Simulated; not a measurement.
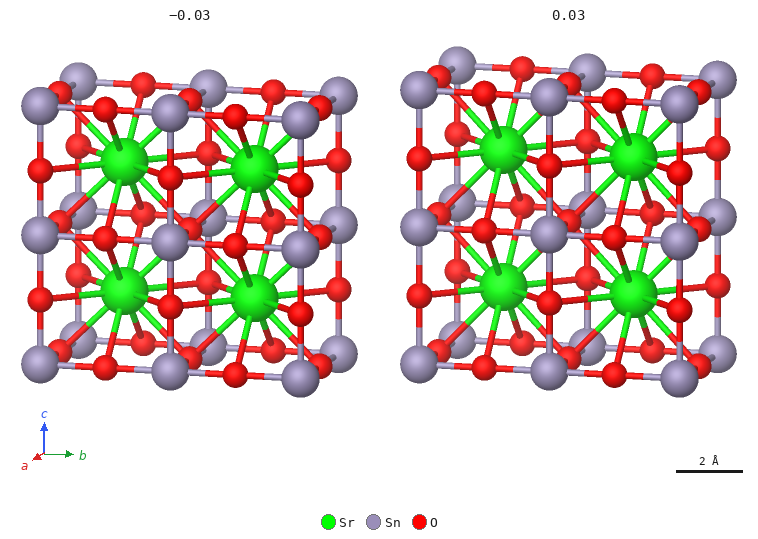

A crystal of SrSnO3 (set up in Pm-3m), under strain along c alone (the other axes held, atoms fixed by symmetry), with energies (extrapolated to zero smearing) counted from the relaxed crystal, which is the row at zero. The picture shows the first and the last member. Style: ball-and-stick. Shown: the cell of the calculation, repeated 1 × 2 × 2 with one cell outlined, slightly off an axis.

Computed with an electronic-structure code: DFT PBE, scalar-relativistic, plane waves, PAW. Set-up: plane-wave cutoff 420 eV; k-point mesh 8 × 8 × 8; occupations gaussian; smearing width 0.02 eV; no spin polarisation.

| strain | energy (meV/atom) | a (Å) | c (Å) | band gap (eV) |
| --- | --- | --- | --- | --- |
| −0.03 | 11.93 | 4.107 | 3.984 | 1.41 |
| −0.02 | 5.09 | 4.107 | 4.025 | 1.27 |
| −0.01 | 1.24 | 4.107 | 4.066 | 1.14 |
| 0.0 | 0.00 | 4.107 | 4.107 | 1.02 |
| 0.01 | 1.21 | 4.107 | 4.148 | 0.89 |
| 0.02 | ? | ? | ? | ? |
| 0.03 | 9.78 | 4.107 | 4.230 | 0.65 |

Estimate the missing row from the others, and compare with the calculation.

A parabola through three neighbouring rows (0.0, 0.01, 0.03) gives, with Lagrange weights, (−0.3333)(0.00) + (1.0000)(1.21) + (0.3333)(9.78) = 4.47 meV/atom. The calculation gives 4.53 meV/atom (a = 4.107 Å, c = 4.189 Å). The estimate is 0.06 meV/atom too low. For the gap a parabola through the rows 0.0, 0.01, 0.03 gives 0.77 eV, and the calculation 0.76 eV (semilocal gaps, lower than measured ones as a rule). From the first member to the last: O–Sn 1.992 → 2.115 Å, O–Sr 2.861 → 2.948 Å.

The whole series:

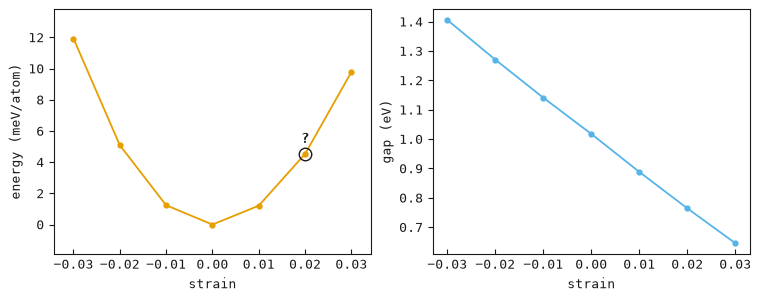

Run times: 7 of the runs behind this (PBE single point; inputs of 5 atoms) took 2.9 to 6.2 s of wall time each (median 5.7 s), on one thread of Intel Xeon Platinum 8488C (Sapphire Rapids). Launch command: `dft run input.yaml --threads 1 --pin off --max-ram 2560MiB --backend cpu --events-out ev --progress --plain --runs-dir out`. The hosts were shared with other jobs. The program was a development build.
